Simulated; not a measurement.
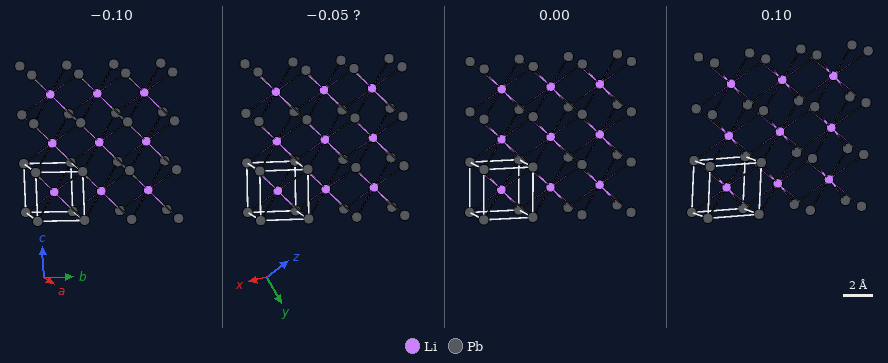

Energy scan for a crystal of LiPb (R-3m), in which the cell is strained along z alone, with the atoms kept at their fractional coordinates. x, y and z are the Cartesian axes of the input. A ball-and-stick model of the cell of the calculation, repeated 1 × 3 × 3 with one cell outlined, seen slightly off an axis.

Theory: DFT PBEsol, scalar-relativistic, plane waves, PAW. (plane-wave cutoff 420 eV; k-point mesh 12 × 12 × 12; occupations gaussian; smearing width 0.15 eV; no spin polarisation). Energies (free energies at the smearing named) are counted from the cell as listed in its source, which wasn't relaxed.

```
 strain  ΔE (meV/atom)
−0.1000           35.2
−0.0750           15.0
−0.0500              ?
−0.0250           −1.2
 0.0000            0.0
 0.0250            5.9
 0.0500           15.5
 0.0750           28.1
 0.0875           35.4
 0.1000           43.3
```

Q: Fill in the missing row.

A: A straight line between the two neighbours gives 6.9 meV/atom. A cubic through the four nearest rows (−0.1000, −0.0750, −0.0250, 0.0000) gives, with Lagrange weights, (−0.1667)(35.2) + (0.6667)(15.0) + (0.6667)(−1.2) + (−0.1667)(0.0) = 3.3 meV/atom. The calculation gives 3.5 meV/atom, so the cubic is 0.2 meV/atom too low and the straight line 3.4 meV/atom too high, as the curve bends upwards here.

The whole profile:

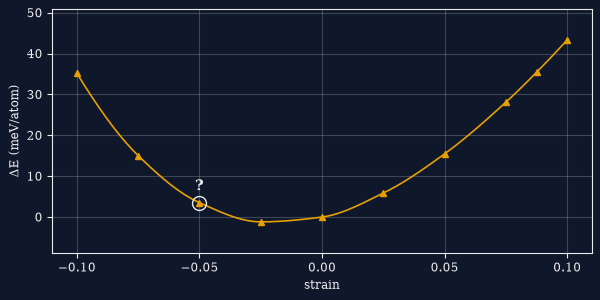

Time and hardware: 10 of the runs behind this (PBEsol single point; inputs of 2 atoms) needed 6.1 to 13 s of wall time each (median 6.4 s), on one thread of Arm Neoverse V1. Launch command: `dft run input.yaml --threads 1 --pin off --max-ram 2560MiB --backend cpu --events-out ev --progress --plain --runs-dir out`. The hosts were shared with other jobs. The program was a development build.
